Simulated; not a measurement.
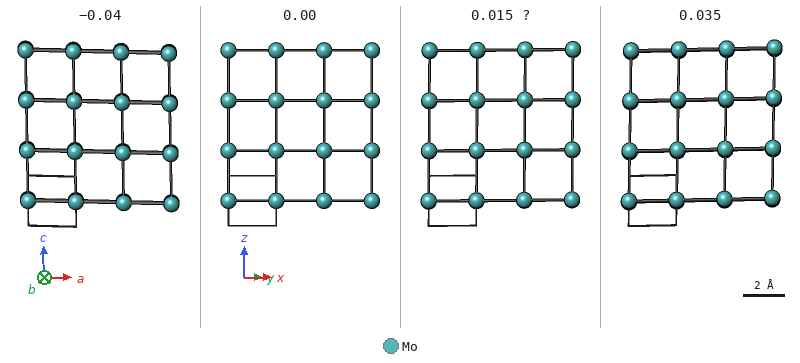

A crystal of Mo (P6/mmm): the cell is strained in shear in the xz plane, with the atoms kept at their fractional coordinates. x, y and z are the Cartesian axes of the input. A ball-and-stick model of the cell of the calculation, repeated 3 × 3 × 4 with one cell outlined, seen along the b axis.

Level of theory: DFT PBEsol, scalar-relativistic, plane waves, PAW. Settings: plane-wave cutoff 420 eV; k-point mesh 24 × 24 × 24; occupations gaussian; smearing width 0.15 eV; no spin polarisation. Energies (free energies at the smearing named) are counted from the relaxed crystal.

```csv
engineering shear strain,ΔE (meV/atom)
−0.040,−7.35
−0.020,−1.83
0.000,0.00
0.010,−0.46
0.015,?
0.025,−2.87
0.030,−4.13
0.035,−5.62
```

Q: Fill in the missing row.

A: A straight line between the two neighbours gives −1.26 meV/atom. A cubic through the four nearest rows (0.000, 0.010, 0.025, 0.030) gives, with Lagrange weights, (−0.1000)(0.00) + (0.7500)(−0.46) + (0.6000)(−2.87) + (−0.2500)(−4.13) = −1.03 meV/atom. The calculation gives −1.03 meV/atom, so the cubic is right to the digits shown and the straight line 0.23 meV/atom too low, as the curve bends downwards here.

The whole profile:

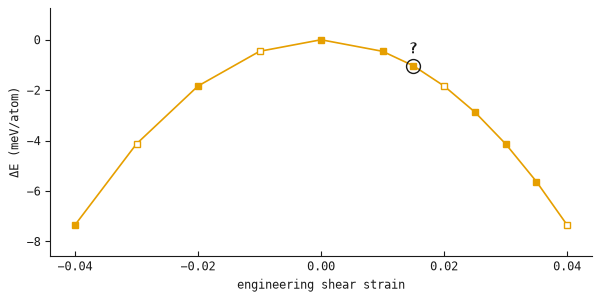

Cost: 8 of the runs behind this (PBEsol single point) took 11 to 60 s of wall time each (median 43 s), on one thread of Arm Neoverse V1. Launch command: `dft run input.yaml --threads 1 --pin off --max-ram 2560MiB --backend cpu --events-out ev --progress --plain --runs-dir out`. The hosts were shared, and the program was a development build.
